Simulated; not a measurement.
The coordinates of a crystal:

```cif
data_structure
_symmetry_space_group_name_H-M 'P m m 2'
_symmetry_Int_Tables_number 25
_cell_length_a 3.8739
_cell_length_b 3.8739
_cell_length_c 25.8482
_cell_angle_alpha 90.000
_cell_angle_beta 90.000
_cell_angle_gamma 90.000
_cell_volume 387.91
loop_
_atom_site_label
_atom_site_type_symbol
_atom_site_symmetry_multiplicity
_atom_site_Wyckoff_symbol
_atom_site_fract_x
_atom_site_fract_y
_atom_site_fract_z
_atom_site_occupancy
P1 P 1 b 0.00000 0.50000 0.35618 1
Al1 Al 1 d 0.50000 0.50000 0.40916 1
P2 P 1 c 0.50000 0.00000 0.46215 1
Al2 Al 1 a 0.00000 0.00000 0.51501 1
P3 P 1 b 0.00000 0.50000 0.56688 1
Al3 Al 1 d 0.50000 0.50000 0.62210 1
C1 C 1 c 0.50000 0.00000 0.64382 1
```

> Summarise the structure in words.

Composition: Al$_{3}$P$_{3}$C. One cell contains 3 Al, 3 P, 1 C, 7 atoms in all. The C atoms are each bonded to two Al in a bent arrangement at 2.02 Å. Al takes three kinds of site: 1d with four P in a tetrahedral arrangement at 2.37 Å; 1a with four P in a tetrahedral arrangement at 2.36 to 2.37 Å; 1d with two P and two C (2.41 Å to P, 2.02 Å to C). P takes three kinds of site: 1b with two Al in a bent arrangement at 2.37 Å; 1c with four Al in a tetrahedral arrangement at 2.37 Å; 1b with four Al in a tetrahedral arrangement at 2.36 to 2.41 Å. The contacts within bonding distance build Al3P3C layers parallel to (001).

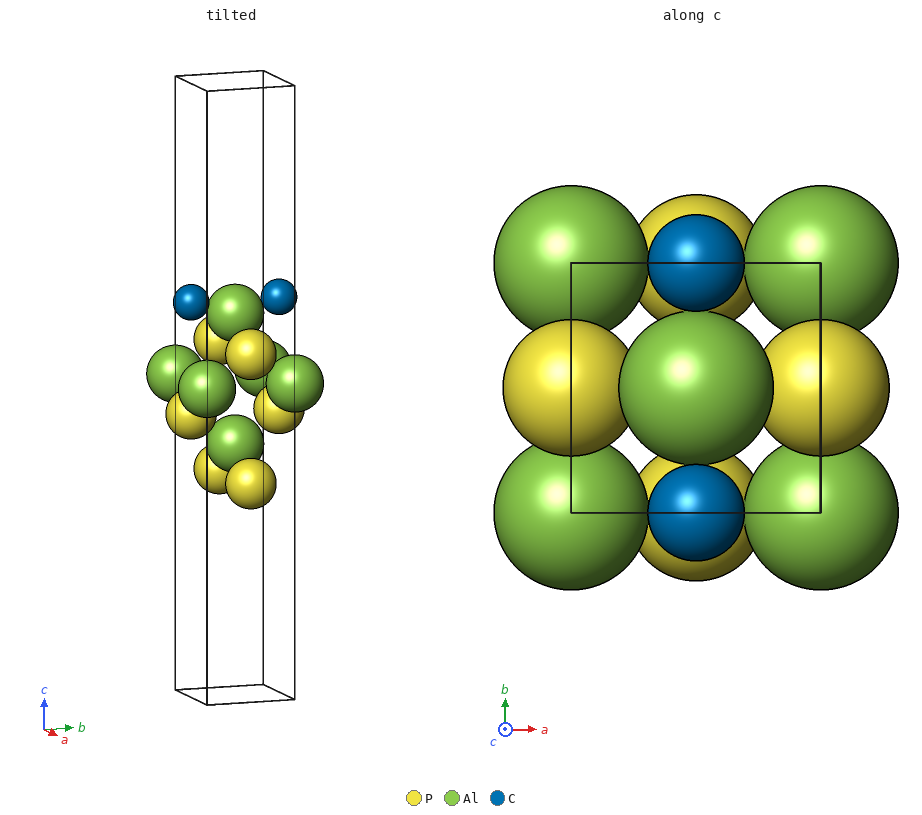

This space-filling model is shown slightly off an axis and along the c axis. One simulation cell is framed, with atoms on its boundary repeated. Colours: aluminium green, phosphorus yellow, carbon blue.

Provenance: a structure based on an entry of the Crystallography Open Database, from which, or from its relaxed cell, a slab was cut and an adsorbate added. The atoms were relaxed in a fixed cell with the program, DFT r2SCAN, scalar-relativistic, plane waves, PAW, but for three held in place.

The r2SCAN relaxation behind this (7 atoms in its input) needed 93 s of wall time on 2 threads of AMD EPYC 9R45 (Zen 5), with a peak memory of 1.5 GiB. Launch command: `dft run input.yaml --threads 2 --pin off --max-ram 5120MiB --backend cpu --events-out ev --progress --plain --runs-dir out`. The host was shared, so the time is rough. The program was a development build.
